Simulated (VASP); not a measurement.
# Run report: TiO$_{2}$, single-point calculation (part 2 of 2)

Continued. System: TiO$_{2}$ (6 atoms in the cell). Method: Kohn-Sham DFT of a periodic cell, PBE, VASP PAW PBE potentials, recommended, no spin polarisation (VASP 6.6.1); cutoff 520 eV, 10×10×10 k-mesh, Gaussian smearing of 0.015 eV. The structure derives from an entry of the Crystallography Open Database.

Geometry of the input (Å; fractional positions):
```
-1.8921  1.8921  4.7573
1.8921  -1.8921  4.7573
1.8921  1.8921  -4.7573
Ti 0.7500  0.2500  0.5000
Ti 0.0000  0.0000  0.0000
O  0.7919  0.7919  0.0000
O  0.5419  0.0419  0.5000
O  0.9581  0.4581  0.5000
O  0.2081  0.2081  0.0000
```

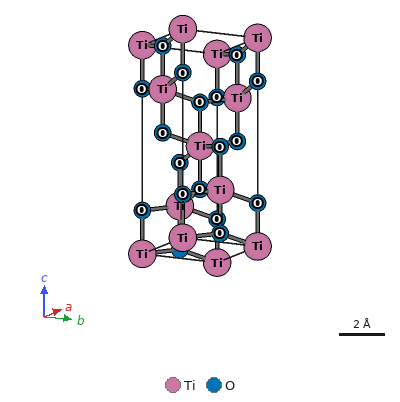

The structure (ball-and-stick view of the cell 2 times as large as that of the calculation, set on its symmetry axes, seen at an oblique angle).

Parts of OUTCAR, continued
```
   NGX = 21   NGY = 21   NGZ = 21

 number of electron      47.9999989 magnetization

 Free energy of the ion-electron system (eV)
  ---------------------------------------------------
  ext. energy  EPLUGINS =         0.00000000
  ---------------------------------------------------
  free energy    TOTEN  =       -53.82579193 eV

  energy without entropy =      -53.82579193  energy(sigma->0) =      -53.82579193

 E-fermi :   3.6105     XC(G=0): -10.7369     alpha+bet :-12.6438

 val. band max:        3.3925896507   @ k =  -0.4000   0.4000   0.0000
 cond. band min:       5.5045279667   @ k =   0.0000   0.0000   0.0000
 fundamental gap:      2.1119383160
 Fermi energy:         3.6105092423

 k-point     1 :       0.0000    0.0000    0.0000
  band No.  band energies     occupation
      1     -52.9933      2.00000
      2     -52.9327      2.00000
      3     -29.4603      2.00000
      4     -29.2189      2.00000
      5     -29.2189      2.00000
      6     -29.1470      2.00000
      7     -29.1470      2.00000
      8     -29.0651      2.00000
      9     -14.2598      2.00000
     10     -13.2440      2.00000
     11     -13.1021      2.00000
     12     -12.7612      2.00000
     13      -0.5456      2.00000
     14      -0.4229      2.00000
     15      -0.4229      2.00000
     16      -0.0222      2.00000
     17       1.3239      2.00000
     18       1.3239      2.00000
     19       1.3780      2.00000
     20       2.6305      2.00000
     21       2.6415      2.00000
     22       2.6415      2.00000
     23       2.9301      2.00000
     24       2.9301      2.00000
     25       5.5045      0.00000
     26       6.2444      0.00000
     27       7.3835      0.00000
     28       7.3835      0.00000
     29       7.4100      0.00000
     30       7.4100      0.00000
     31       8.4247      0.00000
     32       8.7047      0.00000
     33       8.7173      0.00000

 k-point     2 :       0.1000   -0.0000    0.0000
  band No.  band energies     occupation
      1     -52.9920      2.00000
      2     -52.9336      2.00000
      3     -29.4575      2.00000
      4     -29.2320      2.00000
      5     -29.2199      2.00000
      6     -29.1522      2.00000
      7     -29.1454      2.00000
      8     -29.0655      2.00000
      9     -14.2055      2.00000
     10     -13.2142      2.00000
     11     -13.0869      2.00000
     12     -12.7508      2.00000
     13      -0.5900      2.00000
     14      -0.5466      2.00000
     15      -0.4136      2.00000
     16      -0.0335      2.00000
     17       1.2849      2.00000
     18       1.3089      2.00000
     19       1.4558      2.00000
     20       2.4011      2.00000
     21       2.5846      2.00000
     22       2.6331      2.00000
     23       2.7758      2.00000
     24       2.9486      2.00000
     25       5.7423      0.00000
     26       6.2828      0.00000
     27       7.0948      0.00000
     28       7.2267      0.00000
     29       7.3508      0.00000
     30       7.4778      0.00000
     31       8.6456      0.00000
     32       8.7634      0.00000
     33       9.0106      0.00000

 k-point     3 :       0.2000   -0.0000    0.0000
  band No.  band energies     occupation
      1     -52.9883      2.00000
      2     -52.9362      2.00000
      3     -29.4503      2.00000
      4     -29.2649      2.00000
      5     -29.2222      2.00000
      6     -29.1647      2.00000
      7     -29.1414      2.00000
      8     -29.0688      2.00000
      9     -14.0628      2.00000
     10     -13.1436      2.00000
     11     -13.0396      2.00000
     12     -12.7191      2.00000
     13      -0.9251      2.00000
     14      -0.5388      2.00000
     15      -0.3873      2.00000
     16      -0.0504      2.00000
     17       1.0630      2.00000
     18       1.2711      2.00000
     19       1.5540      2.00000
     20       1.9188      2.00000
     21       2.2600      2.00000
     22       2.6244      2.00000
     23       2.6507      2.00000
     24       2.9228      2.00000
     25       6.2178      0.00000
     26       6.4289      0.00000
     27       6.7694      0.00000
     28       7.0307      0.00000
     29       7.2994      0.00000
     30       7.6194      0.00000
     31       8.6893      0.00000
     32       9.0862      0.00000
     33       9.4602      0.00000

 k-point     4 :       0.3000   -0.0000    0.0000
  band No.  band energies     occupation
      1     -52.9832      2.00000
      2     -52.9399      2.00000
      3     -29.4416      2.00000
      4     -29.3044      2.00000
      5     -29.2248      2.00000
      6     -29.1766      2.00000
      7     -29.1368      2.00000
      8     -29.0769      2.00000
      9     -13.8890      2.00000
     10     -13.0736      2.00000
     11     -12.9561      2.00000
     12     -12.6766      2.00000
     13      -1.1847      2.00000
     14      -0.4966      2.00000
     15      -0.3494      2.00000
     16      -0.1004      2.00000
     17       0.5133      2.00000
     18       1.2297      2.00000
     19       1.5508      2.00000
     20       1.5879      2.00000
     21       1.8583      2.00000
     22       2.5674      2.00000
     23       2.6019      2.00000
     24       2.8394      2.00000
     25       6.4398      0.00000
     26       6.7387      0.00000
     27       6.8427      0.00000
     28       6.9916      0.00000
     29       7.2771      0.00000
     30       7.7781      0.00000
     31       8.7222      0.00000
     32       9.3020      0.00000
     33       9.7622      0.00000

 k-point     5 :       0.4000    0.0000    0.0000
  band No.  band energies     occupation
      1     -52.9782      2.00000
      2     -52.9438      2.00000
      3     -29.4340      2.00000
      4     -29.3373      2.00000
      5     -29.2267      2.00000
      6     -29.1822      2.00000
      7     -29.1333      2.00000
      8     -29.0868      2.00000
      9     -13.7553      2.00000
     10     -13.0321      2.00000
     11     -12.8427      2.00000
     12     -12.6581      2.00000
     13      -1.2231      2.00000
     14      -0.5052      2.00000
     15      -0.3130      2.00000
     16      -0.3038      2.00000
     17       0.0772      2.00000
     18       1.2095      2.00000
     19       1.4126      2.00000
     20       1.4755      2.00000
     21       1.5576      2.00000
     22       2.4841      2.00000
     23       2.5730      2.00000
     24       2.7797      2.00000
     25       6.5674      0.00000
     26       6.8798      0.00000
     27       6.9762      0.00000
     28       7.0302      0.00000
     29       7.5004      0.00000
     30       7.8712      0.00000
     31       8.7869      0.00000
     32       9.4154      0.00000
     33       9.9250      0.00000

 [... the levels of 18 k-points are left out ...]

 k-point    24 :       0.4000    0.3000    0.0000
  band No.  band energies     occupation
      1     -52.9667      2.00000
      2     -52.9523      2.00000
      3     -29.4180      2.00000
      4     -29.3787      2.00000
      5     -29.2652      2.00000
      6     -29.2323      2.00000
      7     -29.1152      2.00000
      8     -29.0922      2.00000
      9     -13.2361      2.00000
     10     -12.9095      2.00000
     11     -12.7122      2.00000
     12     -12.6285      2.00000
     13      -1.2554      2.00000
     14      -1.1639      2.00000
     15      -0.4124      2.00000
     16      -0.1532      2.00000
     17      -0.1063      2.00000
     18       0.1328      2.00000
     19       0.6362      2.00000
     20       0.7871      2.00000
     21       1.5580      2.00000
     22       2.2822      2.00000
     23       2.9329      2.00000
     24       3.2028      2.00000
     25       6.5656      0.00000
     26       6.7327      0.00000
     27       6.9613      0.00000
     28       7.0908      0.00000
     29       7.8755      0.00000
     30       7.9248      0.00000
     31       9.4559      0.00000
     32       9.9274      0.00000
     33      10.7741      0.00000

 [... further k-points ...]

------------------------ aborting loop because EDIFF is reached ----------------------------------------

  FORCE on cell =-STRESS in cart. coord.  units (eV):
  Direction    XX          YY          ZZ          XY          YZ          ZX
  --------------------------------------------------------------------------------------
  -------------------------------------------------------------------------------------
  Total        2.3109668      2.3109668      2.8972710      0.0000000     -0.0000000      0.0000000
  in kB       54.3495044     54.3495044     68.1382536      0.0000000     -0.0000000      0.0000000
  external PRESSURE =      58.9457541 kB  Pullay stress =       0.0000000 kB

 VOLUME and BASIS-vectors are now :
 -----------------------------------------------------------------------------
  energy-cutoff  :      520.00
  volume of cell :       68.13
      direct lattice vectors                 reciprocal lattice vectors
    -1.892100000  1.892100000  4.757300000     0.000000000  0.264256646  0.105101633
     1.892100000 -1.892100000  4.757300000     0.264256646  0.000000000  0.105101633
     1.892100000  1.892100000 -4.757300000     0.264256646  0.264256646  0.000000000

 POSITION                                       TOTAL-FORCE (eV/Angst)
 -----------------------------------------------------------------------------------
      0.00000      1.89210      2.37865         0.000000      0.000000      0.000000
      0.00000      0.00000      0.00000         0.000000      0.000000      0.000000
      0.00000      0.00000      7.53461        -0.000000     -0.000000     -0.124661
      0.00000      1.89210      0.39866        -0.000000     -0.000000     -0.124661
      0.00000      1.89210      4.35864        -0.000000     -0.000000      0.124661
      0.00000      0.00000      1.97999         0.000000      0.000000      0.124661
 -----------------------------------------------------------------------------------
    total drift:                                0.000000      0.000000      0.000000

  FREE ENERGIE OF THE ION-ELECTRON SYSTEM (eV)
  ---------------------------------------------------
  free  energy   TOTEN  =       -53.8257919310 eV

  energy  without entropy=      -53.8257919310  energy(sigma->0) =      -53.82579193
```

CONTCAR
```
TiO2
   1.00000000000000
    -1.8920999999999999    1.8920999999999999    4.7572999999999999
     1.8920999999999999   -1.8920999999999999    4.7572999999999999
     1.8920999999999999    1.8920999999999999   -4.7572999999999999
  Ti              O
     2     4
Direct
     0.7500000000000000    0.2500000000000000    0.5000000000000000
     0.0000000000000000    0.0000000000000000    0.0000000000000000
     0.7918999999999983    0.7918999999999983    0.0000000000000000
     0.5418999999999983    0.0418999999999983    0.5000000000000000
     0.9581000000000017    0.4581000000000017    0.5000000000000000
     0.2081000000000017    0.2081000000000017    0.0000000000000000

  0.00000000E+00  0.00000000E+00  0.00000000E+00
  0.00000000E+00  0.00000000E+00  0.00000000E+00
  0.00000000E+00  0.00000000E+00  0.00000000E+00
  0.00000000E+00  0.00000000E+00  0.00000000E+00
  0.00000000E+00  0.00000000E+00  0.00000000E+00
  0.00000000E+00  0.00000000E+00  0.00000000E+00
```

Summary

| quantity | value |
| --- | --- |
| outcome | converged |
| space group (tolerance 0.01 Å) | I4₁/amd (141) |
| electrons treated | 48 |
| free energy | −53.8258 eV |
| Fermi energy | 3.611 eV |
| gap on the k-point mesh | 2.11 eV |
| pressure | 5.89 GPa |
| largest force (length of the vector) | 0.125 eV/Å |
| hardware | 1 thread of AMD EPYC 7571, 64 GiB of memory available, shared host |

Notes

The cell is under a pressure of 5.9 GPa at this level, so it is not at its volume of zero pressure.
